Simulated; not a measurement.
System: LuN, space group Fm-3m (No. 225).

Structure:
```xyz
2
Lattice="0.0000 2.3830 2.3830 2.3830 0.0000 2.3830 2.3830 2.3830 0.0000" Properties=species:S:1:pos:R:3 pbc="T T T"
Lu    0.0000    0.0000    0.0000
N     2.3830    2.3830    2.3830
```

Calculation: all-electron LAPW DFT, no spin polarisation; energies at scaled volumes of the given cell, shape and fractions fixed, counted from the fit's minimum, third-order Birch-Murnaghan fit. Level: PBE.

- k mesh: 10×10×10
- occupations: Fermi–Dirac
- smearing width: 0.05 eV
- potentials: all electron LAPW, scalar relativistic
- program settings: basis error eV/atom 0.0005

Predict the energy and pressure against volume. The volume takes the values 12.72, 12.99, 13.26, 13.53, 13.80, 14.07, 14.34 Å³/atom.

A third-order Birch–Murnaghan fit gives V0 = 13.50 Å³/atom, B0 = 170 GPa and B′ = 4.1. The energy is 26.30 meV/atom at volume 12.72 Å³/atom and 25.30 meV/atom at 14.34 Å³/atom; the lowest computed point is at volume 13.53 Å³/atom (0.04 meV/atom), in a single well. The pressure falls from 11.38 GPa at volume 12.72 Å³/atom to −9.11 GPa at 14.34 Å³/atom, and changes sign near 13.50 Å³/atom.

```
volume (Å³/atom)  energy (meV/atom)  pressure (GPa)
           12.72              26.30           11.38
           12.99              10.80            7.04
           13.26               2.27            3.12
           13.53               0.04           -0.42
           13.80               3.50           -3.61
           14.07              12.08           -6.50
           14.34              25.30           -9.11
```

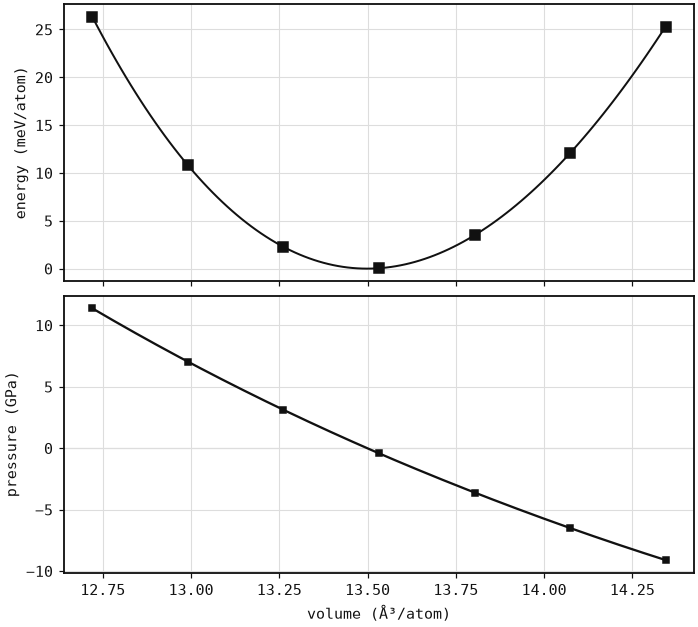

The PBE equation of state behind this (2 atoms in its input) took 2.1 min of wall time on one thread of AMD EPYC 7R43 (Zen 3). The host was shared, and the program was a development build.
